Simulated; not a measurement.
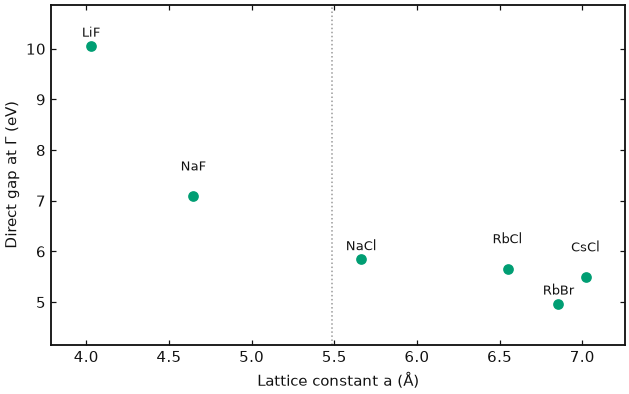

Direct gap at Γ, for seven rocksalt crystals against the lattice constant, each in its database cell. All by LAPW with r2SCAN, without spin-orbit coupling, no moments; potentials: all-electron LAPW.

```csv
compound,a (Å),k mesh,Γ (eV)
LiF,4.028,10×10×10,10.06
NaF,4.647,10×10×10,7.09
NaCl,5.663,8×8×8,5.84
RbCl,6.548,6×6×6,5.65
RbBr,6.855,6×6×6,4.97
CsCl,7.020,8×8×8,5.49
```

LiBr (a = 5.489 Å, dotted line) is left out. Estimate its value at Γ.

A straight line through the other values at Γ gives 6.93 eV. The run gives 5.85 eV at Γ, so the line misses by 1.08 eV: a straight line in the lattice constant doesn't capture this level.

Does the value at Γ follow the lattice constant?

Loosely: it tends to fall by about 1.3 eV per Å (correlation −0.87). More than one element changes from compound to compound, so size isn't the only cause. The lowest value is 4.97 eV (RbBr) and the highest 10.06 eV (LiF).

LDA, GGA and most meta-GGA functionals understate gaps. Spin-orbit coupling is left out, which matters for Cs and Br. The usual form of CsCl is CsCl-type.

Time and hardware: 7 timed runs behind this (inputs of 2 atoms) took 5.7 to 13 s of wall time each (median 6.9 s), on one thread (processor not recorded). The program was a development build.
